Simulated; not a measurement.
NiO2

The calculation's input:

```
crystal:
  lattice:
    - [1.4021288975, 0.8095194964, 6.9742947559]
    - [-1.4021288975, 0.8095194964, 6.9742947559]
    - [0.0, -1.6190389929, 6.9742947559]
  atoms:
    - { symbol: Ni, position: [0.0, 0.0, 0.0] }
    - { symbol: O, position: [0.621211, 0.621211, 0.621211] }
    - { symbol: O, position: [0.378789, 0.378789, 0.378789] }
basis:
  ecutwfc: 420
kpoints:
  mp_grid: { grid: [12, 12, 12] }
hamiltonian:
  xc: pbe
  dispersion: d3bj
scf:
  occupations: { method: gaussian, width: 0.02 }
output:
  forces: true
  stress: true
  eigenvalues: true
  write_density: true
  write_potential: true
  elf: true
  volumetric_format: npy
relax:
  adjacent_minimum: "off"
  f_tol: 0.005
  max_steps: 80
  cell: { stress_tol: 0.05 }
```

Run with:

```sh
dft run input.yaml --threads 1 --pin off --max-ram 2560MiB --backend cpu --events-out ev --progress --plain --runs-dir out
```

Below, planes, directions and counts refer to the conventional cell (a = 2.81 Å, b = 2.81 Å, c = 14.44 Å, α = 90.00°, β = 90.00°, γ = 120.00°).

The fields are those of the relaxed geometry.

Space group R-3m; a structure from a database of computed crystals, not necessarily the ambient phase; computed without spin polarisation.

All numbers below come from an electronic-structure code, DFT PBE+D3(BJ), scalar-relativistic, plane waves, PAW.

Question: What can the converged valence pseudo-density and electron localisation function tell about the bonding?

Answer: Ni–O (1.88 Å): ρ at the midpoint is about 0.81 e/Å³; the ELF peaks at about 0.85 in the valence shell of O, 0.6 Å from its nucleus, and is about 0.30 at the midpoint; no localised pair shows between them.

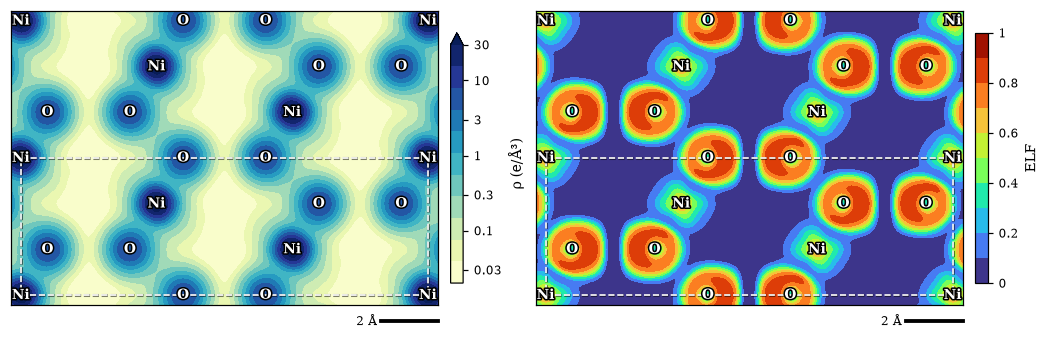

Computed valence pseudo-density and electron localisation function on the (110) plane of the conventional cell, in this order. 

The density is the valence pseudo-density of a PAW calculation; it isn't the true density close to the nuclei.
